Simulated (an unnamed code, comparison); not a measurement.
System: NiSi₂ (cubic Fm-3m), space group Fm-3m (No. 225).

How it was computed, with the unnamed code: density functional and related methods for the ideal system with static nuclei, beside a published experiment.

The measurement: diffraction, literature.

Settings: LDA: 420 eV, k mesh 14×14×14, own relaxed cell; PBE: 420 eV, k mesh 14×14×14, own relaxed cell; PBE+D3(BJ): 420 eV, k mesh 14×14×14, own relaxed cell; PBEsol: 420 eV, k mesh 14×14×14, own relaxed cell; r2SCAN: 500 eV, k mesh 14×14×14, own relaxed cell.

What does the calculation give for the lattice constant a (Fm-3m, standard setting) by several levels of theory beside the measured value? The cases: LDA; PBE; PBE+D3(BJ); PBEsol; r2SCAN.

The measured value is 5.406 Å. Nearest: PBEsol. From nearest to farthest: PBEsol 5.391 (−0.3 %); r2SCAN 5.386 (−0.4 %); PBE+D3(BJ) 5.382 (−0.4 %); PBE 5.447 (+0.8 %); LDA 5.352 (−1.0 %) (values in Å). The measurement lies within the span of the levels: LDA falls short and PBE overshoots, the usual pattern of over- and underbinding.

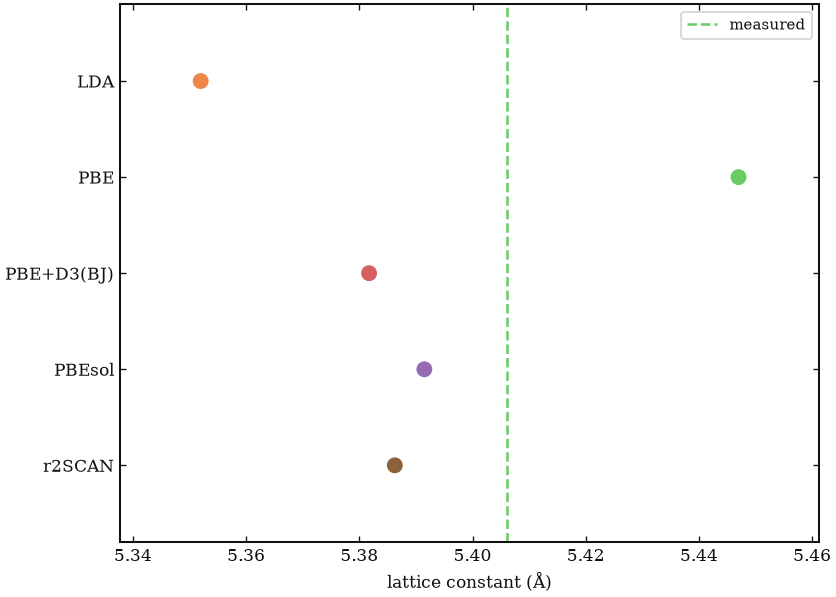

Note: measured value quoted from an earlier experiment; about the measurement: literature experimental value used as calculation input; about the measurement and the calculation: same cubic lattice parameter of the same fluorite-type phase; measured by diffraction (literature value), computed for static nuclei; runs made as convergence tests (coarser mesh, lower cutoff, thinner slab) are left out here.

Notes kept with the whole set of runs made for this paper; some concern runs or levels that aren't shown here:
- Warning in the output of PBE, cutoff lowered to 240 eV probe on 6×6×6, PBE, cutoff lowered to 240 eV relax on 14×14×14, PBE, cutoff lowered to 240 eV tightm on 14×14×14: Warning: basis.ecutwfc = 240 eV is below the records' recommended 420 eV, and the density's cutoff is lower with it unless basis.ecutrho_ratio is high enough to keep the records' density cutoff: compare with a run at a higher cutoff
- The levels marked 'coarse k mesh' or 'cutoff lowered' are unconverged on purpose, to show what the saving costs.
- The runs used are flagged as follows: the cutoff lies below the one recommended for the datasets (PBE, cutoff lowered to 240 eV probe on 6×6×6, PBE, cutoff lowered to 240 eV relax on 14×14×14, PBE, cutoff lowered to 240 eV tightm on 14×14×14).
- The levels differ in their occupations: smearing of 0.15 eV for PBE, coarse k mesh, PBE, cutoff lowered to 240 eV, PBE; smearing of 0.1 eV for LDA, PBE+D3(BJ), PBEsol, r2SCAN.

Wall time of the runs with 3 atoms in the input, where recorded: PBE single point (2 runs), 2.1 to 2.5 s each on one thread; PBE cell relaxation (5 runs), 7.3 s to 2.5 min each on 1 to 2 threads; LDA cell relaxation, 41 s on one thread; PBEsol cell relaxation, 45 s on one thread; PBE+D3(BJ) cell relaxation, 46 s on one thread; r2SCAN cell relaxation, 97 s on one thread. They ran on AMD EPYC (Zen 3), where recorded. Launch command of the longest: `dft run input.yaml --threads 1 --pin off --max-ram 2560MiB --backend cpu --events-out ev --progress --plain --runs-dir out`. Each time covers all that its run computed. Some hosts were shared, and the unnamed code was a development build.
